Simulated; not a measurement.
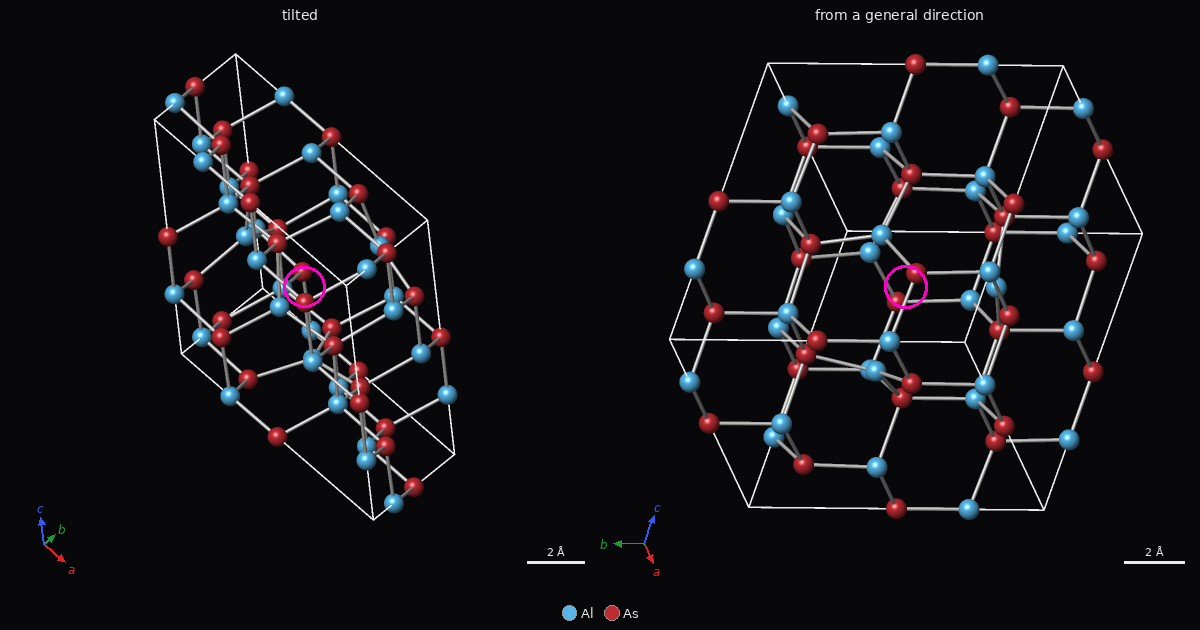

This ball-and-stick model is shown slightly off an axis and from a general direction. The parallelepiped is the supercell. The host is AlAs, in a cell of 32 sites, and the cell carries a charge of +3. A ring marks the defect's site.

Q: Which defect is modelled here, and what are its neighbours?

A: An arsenic vacancy. Around the empty site lie four Al at about 3.0 Å.

The atoms were relaxed in the host's cell with DFT PBE, scalar-relativistic, plane waves, PAW.

Timing: the PBE relaxation behind this (31 atoms in its input) took 54 s of wall time on 4 threads (processor not recorded). The program was a development build.
